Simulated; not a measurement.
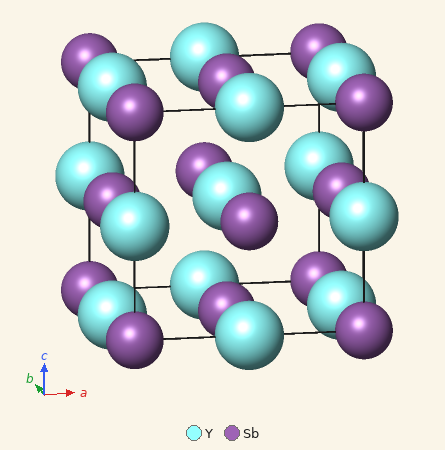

Drawn in the spheres-only manner and seen slightly off an axis. Lines trace the edges of the conventional unit cell.

YSb, rock salt (NaCl type), space group Fm-3m (No. 225), a = 6.204 Å, b = 6.204 Å, c = 6.204 Å, α = 90.00°, β = 90.00°, γ = 90.00°. Its origin is a structure as deposited in the Crystallography Open Database. Earlier steps of the study may have refined or changed the cell and positions. It was run through an electronic-structure code as a DFT input.

This one geometry was computed with an electronic-structure code (DFT, plane waves, PAW) at four levels of theory: r2SCAN, PBE, PBE with spin-orbit coupling and LDA.

**Which level gives the highest pressure at this volume, and what does that say about its equilibrium volume?**

Highest: r2SCAN (0.1 GPa), PBE (0.0 GPa) and PBE with spin-orbit coupling (0.0 GPa), which points to the largest equilibrium volume. Lowest, with the smallest volume: LDA (-4.3 GPa). Levels within 0.5 GPa of each other can't be told apart.

**How does the band gap change with the level of theory?**

All levels give a metal.

**Collect the results in a table.**

| level | cutoff (eV) | k-mesh of the run's cell | gap (eV) | pressure (GPa) |
| --- | --- | --- | --- | --- |
| r2SCAN | 500 | 12×12×12 | metal | 0.1 |
| PBE | 420 | 12×12×12 | metal | 0.0 |
| PBE with spin-orbit coupling | 420 | 12×12×12 | metal | 0.0 |
| LDA | 420 | 12×12×12 | metal | -4.3 |

Gaps are taken on the k-mesh or band path of each run.

Wall times with 2 atoms in the input: PBE single point, 21 s; LDA single point, 22 s; r2SCAN single point, 40 s; PBE single point with spin-orbit coupling, 42 s. They ran on one thread of Arm Neoverse V1. Launch command: `dft run input.yaml --threads 1 --pin off --max-ram 2560MiB --backend cpu --events-out ev --progress --plain --runs-dir out`. The times give a sense of scale, and aren't a controlled comparison. The hosts were shared, so the times are rough. The program was a development build.
